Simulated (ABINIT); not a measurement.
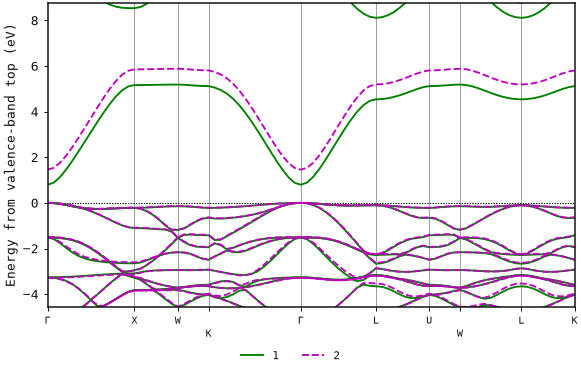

Band structures of fluorite-type HgF₂, space group Fm-3m, 3 atoms in the primitive cell (cubic a = 5.540 Å), by two methods on the same cell. Each is counted from its own valence-band top.

Q: Which curve is which? The methods: r2SCAN, PBEsol.

A: 1 is PBEsol; 2 is r2SCAN. PBEsol gives a gap of 0.79 eV along the path and r2SCAN gives a gap of 1.46 eV along the path.

Settings. PBEsol: PseudoDojo NC SR PBEsol v0.4.1 standard, no spin polarisation, no spin-orbit coupling, 8×8×8 k mesh, 1143 eV cutoff, Fermi-Dirac smearing of 0.05 eV (ABINIT). r2SCAN: JTH PAW PBE v2.0, no spin polarisation, no spin-orbit coupling, 8×8×8 k mesh, 762 eV cutoff, Fermi-Dirac smearing of 0.05 eV (ABINIT 10.8.3 (patched build)).

Spin-orbit coupling is left out, which matters for Hg. LDA, GGA and most meta-GGA functionals understate gaps. r2SCAN: the PAW data sets were made with another functional.

Wall times with 3 atoms in the input: PBEsol band structure, 62 s; r2SCAN band structure, 2.2 min. They ran on 4 MPI ranks of Intel Xeon Platinum 8488C (Sapphire Rapids). The times give a sense of scale, and aren't a controlled comparison. The hosts were shared with other jobs, which can slow a run.
